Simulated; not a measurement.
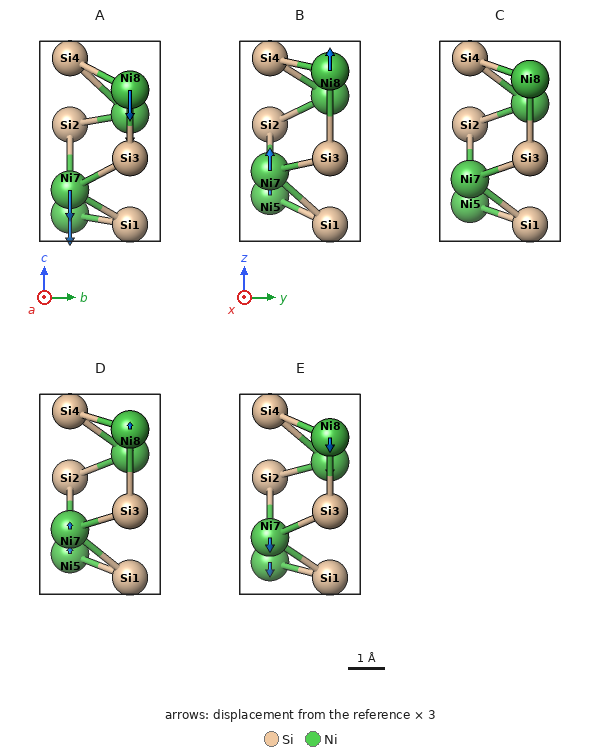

A scan of crystalline SiNi (Pnma): the whole Ni sublattice is shifted rigidly, along Cartesian [0 0 1], all else fixed. The picture is a ball-and-stick view of the cell of the calculation, seen along the a axis. Blue arrows: displacements from the reference.

All numbers below come from DFT PBE, scalar-relativistic, plane waves, PAW. Set-up: plane-wave cutoff 420 eV; k-point mesh 8 × 12 × 8; occupations gaussian; smearing width 0.15 eV; no spin polarisation. Energies (free energies at the smearing named) are counted from the relaxed crystal.

**Order these geometries by energy, lowest first.**

Lowest first: C (the displacement 0.00 Å, 0 meV/cell), D (the displacement 0.075 Å, 85 meV/cell), E (the displacement −0.15 Å, 342 meV/cell), B (the displacement 0.225 Å, 778 meV/cell), A (the displacement −0.30 Å, 1404 meV/cell). Over the whole scan: of the computed points the lowest is at the displacement 0.00 Å, 0 meV/cell. At the ends of the scan the energy is 1404 meV/cell (−0.30 Å) and 778 meV/cell (0.225 Å). A fit over the points gives a curvature at zero of about 31 eV/Å² per cell. At the highest point the shortest interatomic distance is 2.10 Å, against 2.29 Å in the reference. The distortion takes the space group from Pnma to Pmn2_1.

Limits of the set-up: an element that often carries a moment was run without spin polarisation.

Time and hardware: 5 of the runs behind this (PBE single point; inputs of 8 atoms) took 37 to 81 s of wall time each (median 53 s), on 2 threads of Arm Neoverse V2 or Intel Xeon at 2.5 GHz (Skylake/Cascade Lake). Launch command: `dft run input.yaml --threads 2 --pin off --max-ram 5120MiB --backend cpu --events-out ev --progress --plain --runs-dir out`. The hosts were shared with other jobs. The program was a development build.
